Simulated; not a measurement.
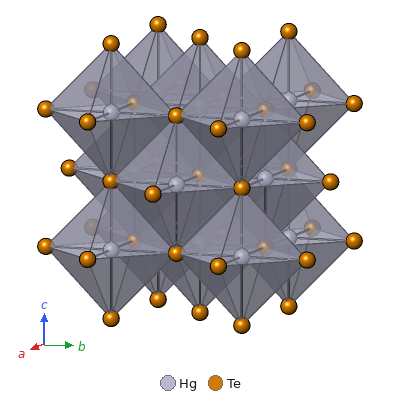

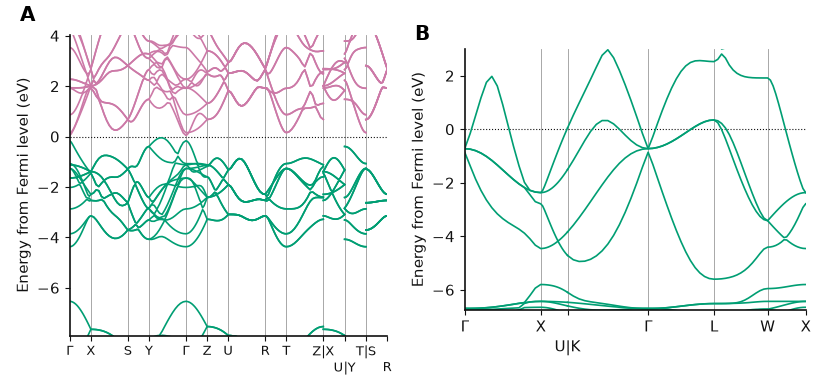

The first picture shows a structure, the second two computed band structures of different materials (energies from the Fermi level, put mid-gap where there is a gap). The structure was calculated with DFT PBEsol, scalar-relativistic, plane waves, PAW, no spin polarisation.

**Which plot belongs to the structure shown?**

B. The structure is HgTe, space group Fm-3m (No. 225), 2 atoms in the cell, and the calculation gives a metal. The other plot: A is TePb, space group Pnma, 8 atoms in the cell (PBE, gap 0.1 eV).

Run times: of two timed runs behind this (inputs of 2 to 8 atoms), the shorter took 26 s of wall time and the longer 4.7 min, on 1 to 2 threads of Arm Neoverse V1. The hosts were shared, and the program was a development build.
